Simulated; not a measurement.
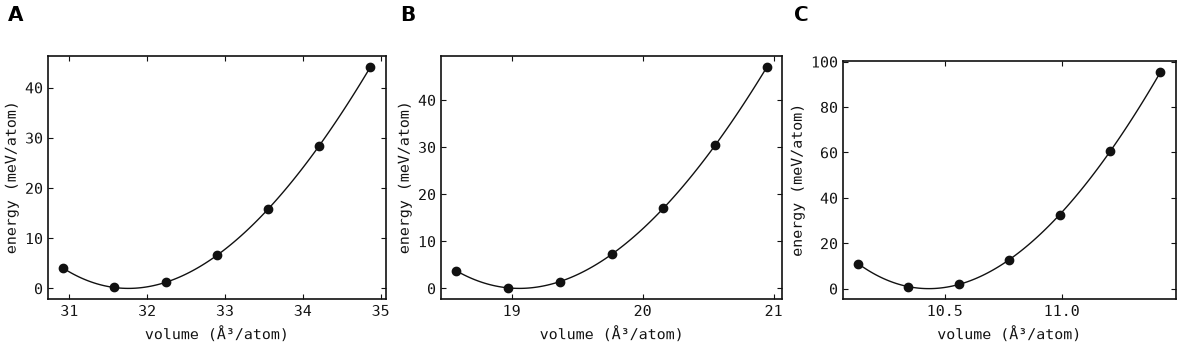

Each panel shows the energy against volume for one of these solids: As, Pm-3m (No. 221); Sb, I4/mcm (No. 140); TaN, P-6m2 (No. 187).

Calculation: plane-wave DFT, no spin polarisation; energies at scaled volumes of the given cell, shape and fractions fixed, counted from the fit's minimum, third-order Birch-Murnaghan fit. Level: LDA.

**Which panel belongs to which solid?**

A is Sb (energy from 0.18 meV/atom to 44.10 meV/atom, V0 31.76 Å³/atom, B0 55.4 GPa); B is As (energy from 0.11 meV/atom to 47.02 meV/atom, V0 19.06 Å³/atom, B0 94.5 GPa); C is TaN (energy from 0.86 meV/atom to 95.46 meV/atom, V0 10.43 Å³/atom, B0 382 GPa).

For Sb, limits of the calculation: the atomic fractions, and in a volume scan the shape, are frozen while scaling, which makes layered, chain and framework solids too stiff.

For TaN, limits of the calculation: the atomic fractions, and in a volume scan the shape, are frozen while scaling, which makes layered, chain and framework solids too stiff.

Run times: 3 timed runs behind this (LDA equation of state) needed 5.6 to 18 s of wall time each, on 2 threads of AMD EPYC 7R13 (Zen 3) or Intel Xeon 6975P-C (Granite Rapids). The hosts were shared with other jobs. The program was a development build.
